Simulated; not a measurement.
## Electronic structure of CdO2 in real space

Input file:

```
crystal:
  lattice:
    - [3.4762295762, 0.0, 0.0]
    - [-1.7381147881, 3.0105031223, 0.0]
    - [0.0, 0.0, 4.148076]
  atoms:
    - { symbol: Cd, position: [0.0, 0.0, 0.0] }
    - { symbol: O, position: [0.3333333333, 0.6666666667, 0.244219] }
    - { symbol: O, position: [0.6666666667, 0.3333333333, 0.755781] }
hamiltonian:
  xc: r2scan
  pseudopotentials: { kind: paw }
kpoints:
  mp_grid: { grid: [9, 9, 7] }
  band_path:
    path:
      - [[0.0, 0.0, 0.0], [0.5, 0.0, 0.0], [0.3333333333, 0.3333333333, 0.0], [0.0, 0.0, 0.0], [0.0, 0.0, 0.5], [0.5, 0.0, 0.5], [0.3333333333, 0.3333333333, 0.5], [0.0, 0.0, 0.5]]
      - [[0.5, 0.0, 0.5], [0.5, 0.0, 0.0]]
      - [[0.3333333333, 0.3333333333, 0.0], [0.3333333333, 0.3333333333, 0.5]]
    npoints: 14
scf:
  occupations: { method: fermi_dirac, width: 0.05 }
  n_extra_bands: 7
output:
  forces: true
  stress: true
  eigenvalues: true
  fatbands: false
  write_density: true
  write_potential: true
  elf: true
  volumetric_format: npy
```

Run with:

```sh
dft run input.yaml --threads 2 --pin off --max-ram 5632MiB --backend cpu --events-out ev --progress --plain --runs-dir out
```

Below, planes, directions and counts refer to the conventional cell (a = 3.48 Å, b = 3.48 Å, c = 4.15 Å, α = 90.00°, β = 90.00°, γ = 120.00°).

Space group P-3m1; a cell that goes back to a database of computed crystals (as listed there, or changed since), not necessarily the ambient phase; computed pressure about −10 GPa in this cell.

All numbers below come from an electronic-structure code, Kohn-Sham DFT of a periodic cell, r2SCAN, built-in PAW.

In a PAW calculation such maps are meaningful between the atoms, not at the nuclei.

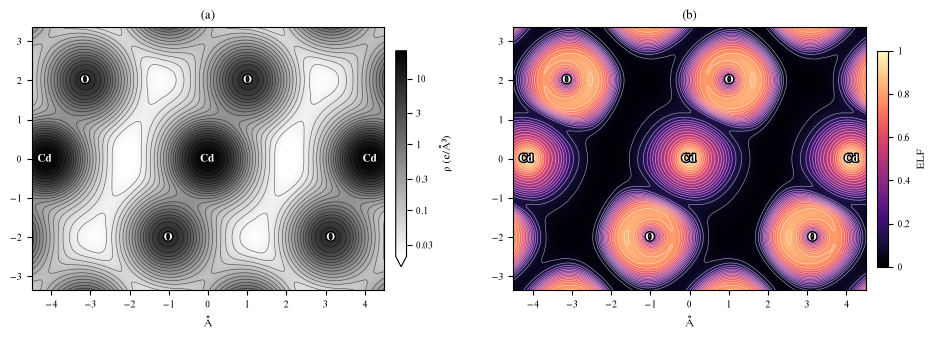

Figure 1. (a) valence pseudo-density; (b) electron localisation function on the (110) plane of the conventional cell.

> What does the map show?

The plane passes through Cd and O nuclei. Cd–O (2.25 Å): ρ at the midpoint is about 0.45 e/Å³; the ELF peaks at about 0.80 in the valence shell of O, 0.6 Å from its nucleus, and drops to about 0.10 between the two atoms; no localised pair shows between them. Between the atoms the lowest density in this plane is 0.02 e/Å³. The ELF also peaks beside O, away from the bonds: lone-pair regions. The features right at Cd lie inside the PAW spheres, where the map follows smoothed inner orbitals and isn't to be read closely.

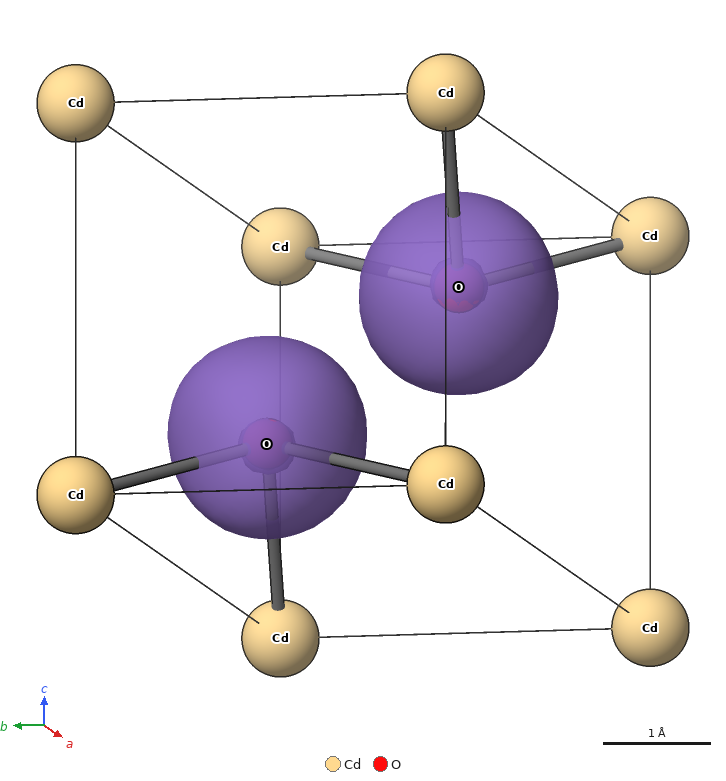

Figure 2. Isosurface of the electron localisation function at 0.6 (purple), seen at an oblique angle. Core shells and regions of very low density are left out. Sticks mark near contacts.

> Identify the bonds, lone pairs and shells in this picture.

The ELF exceeds this value in two regions wrapped around O (the valence shell of each), counted in one cell of 3 atoms. Regions shared between cells count once.

> Does the calculation make it a metal, or give it a gap?

It is metallic or semimetallic at this level of theory: no gap opens.

Cost: the r2SCAN band structure behind this (3 atoms in its input) took 7.6 s of wall time on 2 threads of Arm Neoverse V2, with a peak memory of 0.46 GiB. The host was shared with other jobs. The program was a development build.
